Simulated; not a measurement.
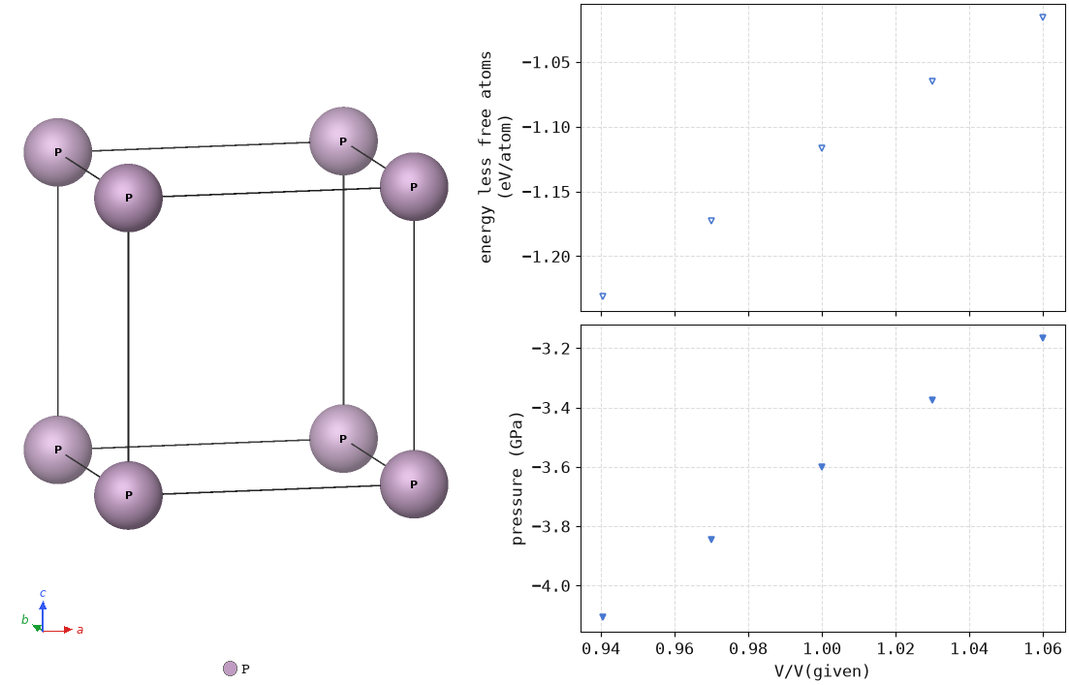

Plotted: energy less free atoms and pressure against V/V(given) for P, space group P4/mmm (No. 123). The conventional cell is drawn beside the plot.

Cell as given: a = 4.273 Å, b = 4.273 Å, c = 4.378 Å, α = 90.00°, β = 90.00°, γ = 90.00°; 1 atom.

Method: periodic Kohn-Sham DFT of a crystal at fixed atoms, scaled to the stated factor times the given cell; pressure positive in compression, energy less spherical unpolarised free atoms. Level: PBE.

method all-electron LAPW; relativity scalar; k mesh 8×8×8; occupations Fermi–Dirac; smearing width 0.03 eV; basis error target 0.25 (meV/atom); nucleus Gaussian.

V(given) is 79.93 Å³/atom.

**Read off the course of the energy less free atoms.**

It rises from −1.2312 eV/atom at V/V(given) 0.941 to −1.0158 eV/atom at 1.060.

**What does the pressure do across the range?**

It rises from −4.108 GPa at V/V(given) 0.941 to −3.168 GPa at 1.060.

Keep in mind: the volumes run don't bracket the minimum of the energy, so any equilibrium value is extrapolated; the atomic fractions, and in a volume scan the shape, are frozen while scaling, which makes layered, chain and framework solids too stiff.

Timing: 5 timed runs behind this needed 3.2 to 4.6 s of wall time each (median 3.3 s), on one thread (processor not recorded). The program was a development build.
